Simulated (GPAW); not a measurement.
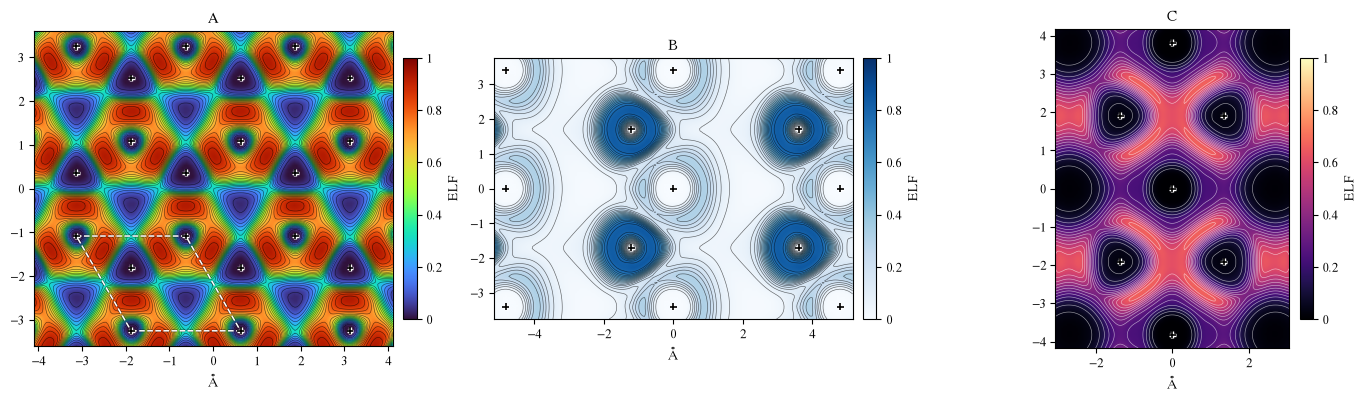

The electron localisation function of 3 systems, each on a plane through atoms (crosses mark nuclei in the plane).

Method: Kohn-Sham DFT of a periodic cell, PBE, GPAW PAW data sets (gpaw-data 1.2.1) in GPAW.

System 1: AgO, the (011) plane of the conventional cell. Space group F-43m; computed pressure about 18 GPa in this cell.

System 2: BN, the (001) plane of the conventional cell. Space group R3m; a structure from a database of computed crystals, not necessarily the ambient phase; computed pressure about 3 GPa in this cell.

System 3: Si₂Ni, the (011) plane of the conventional cell. Space group Fm-3m; computed pressure about 5 GPa in this cell; spin-polarised.

```xyz
12
Lattice="5.4060 0.0000 0.0000 0.0000 5.4060 0.0000 0.0000 0.0000 5.4060" Properties=species:S:1:pos:R:3 pbc="T T T"
Ni    0.0000    0.0000    0.0000
Ni    2.7030    2.7030    0.0000
Ni    2.7030    0.0000    2.7030
Ni    0.0000    2.7030    2.7030
Si    4.0545    1.3515    1.3515
Si    1.3515    4.0545    1.3515
Si    1.3515    1.3515    4.0545
Si    4.0545    4.0545    4.0545
Si    1.3515    1.3515    1.3515
Si    4.0545    4.0545    1.3515
Si    4.0545    1.3515    4.0545
Si    1.3515    4.0545    4.0545
```

Match each panel to its system.

Panel A is system 2, BN: the plane holds N and B. B–N (1.44 Å): the ELF peaks at about 0.95 between the atoms (a shared but strongly polarised pair). Panel B is system 1, AgO: the plane holds Ag and O. Ag–O (2.09 Å): the ELF peaks at about 0.85 in the valence shell of O, 0.6 Å from its nucleus, and drops to about 0.20 between the two atoms; no localised pair shows between them. Panel C is system 3, Si₂Ni: the plane holds Ni and Si. Si–Ni (2.34 Å): the ELF peaks at about 0.65 between the atoms.

Run times: 3 timed runs behind this (PBE single point; inputs of 2 to 3 atoms) took 28 to 61 s of wall time each, on one thread of various Arm Neoverse and Intel Xeon processors. The hosts were shared with other jobs, which can slow a run.
